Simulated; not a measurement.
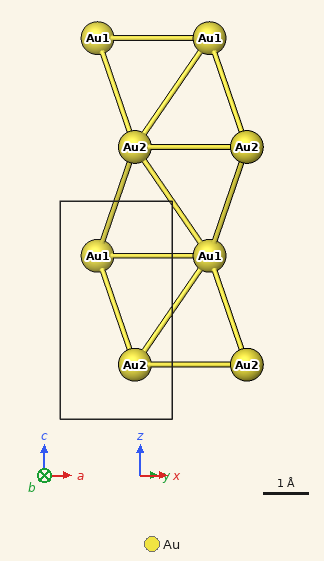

A crystal of Au (P6_3/mmc): the cell is strained along z alone, with the atoms kept at their fractional coordinates. x, y and z are the Cartesian axes of the input. The picture shows the reference cell. The picture is a ball-and-stick view of the cell of the calculation, repeated 2 × 2 × 2 with one cell outlined, seen along the b axis.

All numbers below come from an electronic-structure code, DFT r2SCAN, scalar-relativistic, plane waves, PAW. (plane-wave cutoff 500 eV; k-point mesh 24 × 24 × 12; occupations gaussian; smearing width 0.15 eV; no spin polarisation). Energies (free energies at the smearing named) are counted from the relaxed crystal.

```xyz
2
Lattice="2.8903 0.0000 0.0000 -1.4451 2.5031 0.0000 0.0000 0.0000 4.8647" Properties=species:S:1:pos:R:3 pbc="T T T"
Au    0.0000    1.6687    3.6485
Au    1.4451    0.8344    1.2162
```

What energies does the calculation give (the strain: −0.020, −0.015, −0.010, 0.000, 0.005, 0.015, 0.020)?

Answer.
```csv
strain,ΔE (meV/atom)
−0.020,3.62
−0.015,1.85
−0.010,0.68
0.000,0.00
0.005,0.41
0.015,2.57
0.020,4.26
```

The lowest computed point lies at the strain 0.00 (0.00 meV/atom). The curvature at zero strain, (1/V) d²E/dε², is about 180 GPa; it is C₃₃ with clamped ions. The distortion keeps the space group P6_3/mmc. At the strain −0.02 the cell of the drawing goes c 4.865 → 4.767 Å.

As a plot:

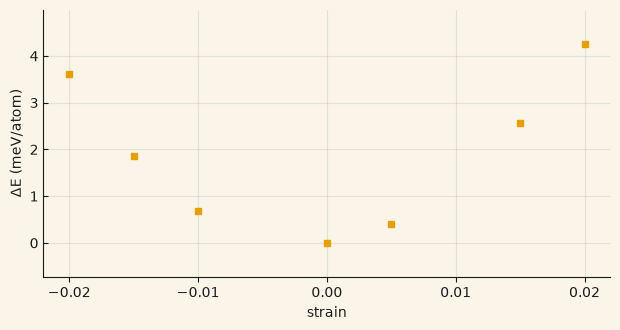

Cost: 7 of the runs behind this (r2SCAN single point; inputs of 2 atoms) needed 29 to 38 s of wall time each (median 30 s), on one thread of Intel Xeon Platinum 8259CL (Skylake/Cascade Lake). Launch command: `dft run input.yaml --threads 1 --pin off --max-ram 2560MiB --backend cpu --events-out ev --progress --plain --runs-dir out`. The hosts were shared, and the program was a development build.
